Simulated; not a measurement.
System: TiO (slab).

The calculation's input:

```
crystal:
  lattice:
    - [2.8742045073, 0.0, 0.0]
    - [0.0, 5.017638591, 0.0]
    - [0.0, 0.0, 23.6908049736]
  atoms:
    - { symbol: Ti, position: [0.0, 0.5, 0.316578521] }
    - { symbol: O, position: [0.0, 0.8934205613, 0.316578521] }
    - { symbol: Ti, position: [0.5, 0.0, 0.377719014] }
    - { symbol: O, position: [0.0, 0.3032897193, 0.3887403022] }
    - { symbol: O, position: [0.0, 0.8032897193, 0.4278382188] }
    - { symbol: Ti, position: [0.5, 0.5, 0.438859507] }
    - { symbol: Ti, position: [0.0, 0.0, 0.5] }
    - { symbol: O, position: [0.0, 0.3934205613, 0.5] }
    - { symbol: Ti, position: [0.5, 0.5, 0.561140493] }
    - { symbol: O, position: [0.0, 0.8032897193, 0.5721617812] }
    - { symbol: O, position: [0.0, 0.3032897193, 0.6112596978] }
    - { symbol: Ti, position: [0.5, 0.0, 0.622280986] }
    - { symbol: Ti, position: [0.0, 0.5, 0.683421479] }
    - { symbol: O, position: [0.0, 0.8934205613, 0.683421479] }
basis:
  ecutwfc: 420
kpoints:
  mp_grid: { grid: [12, 7, 1] }
hamiltonian:
  xc: pbe
scf:
  occupations: { method: gaussian, width: 0.1 }
output:
  forces: true
  eigenvalues: true
  write_density: true
  write_potential: true
  elf: true
  volumetric_format: npy
relax:
  adjacent_minimum: "off"
  f_tol: 0.02
  max_steps: 60
efield:
  axis: 3
  dipole_correction: true
  ramp_width: 0.04
```

Launched as:

```sh
dft run input.yaml --threads 1 --pin off --max-ram 2560MiB --backend cpu --events-out ev --progress --plain --runs-dir out
```

The fields are those of the relaxed geometry.

Computed without spin polarisation.

Level of theory: DFT PBE, scalar-relativistic, plane waves, PAW.

Question: What can the converged valence pseudo-density and electron localisation function tell about the bonding?

Answer: Ti–O (1.86 Å): the density is about 0.91 e/Å³ at the midpoint; the ELF peaks at about 0.85 in the valence shell of O, 0.6 Å from its nucleus, and is about 0.25 at the midpoint: no shared electron pair shows on this line.
Ti–O (1.94 Å): the density is about 0.73 e/Å³ at the midpoint; the ELF peaks at about 0.85 in the valence shell of O, 0.6 Å from its nucleus, and is about 0.20 at the midpoint; no shared electron pair shows on this line.

Question: Does the calculation give a band gap?

Answer: It has no gap at the Fermi level at this level of theory.

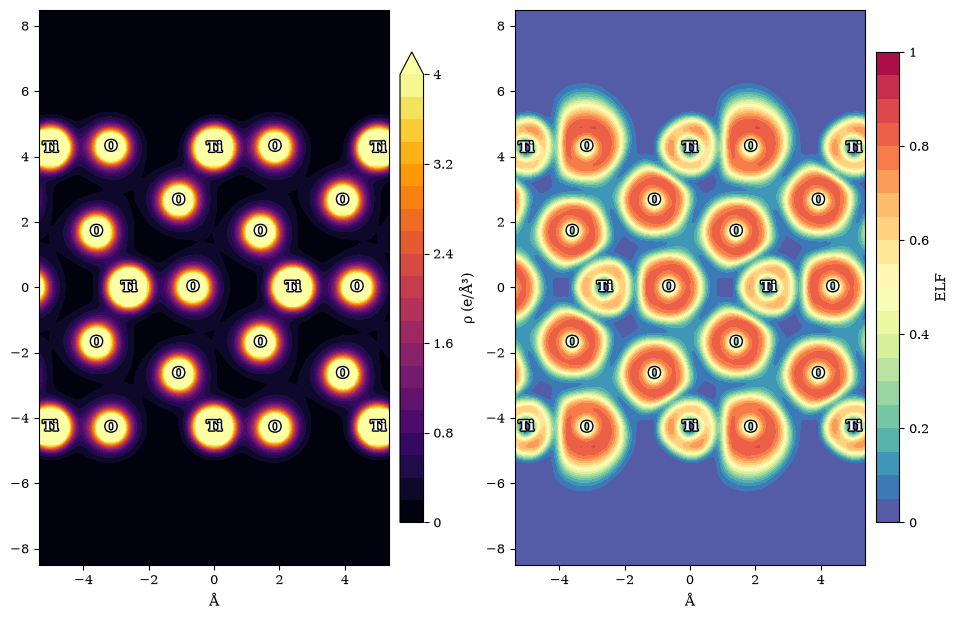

Computed valence pseudo-density and electron localisation function on the (100) plane of the calculation cell, a cut from vacuum to vacuum, in this order. 

In a PAW calculation such maps are meaningful between the atoms, not at the nuclei.

Run time: the PBE relaxation behind this (14 atoms in its input) took 8.2 min on one thread of Arm Neoverse V1, with a peak memory of 0.86 GiB. The host was shared with other jobs. The program was a development build.
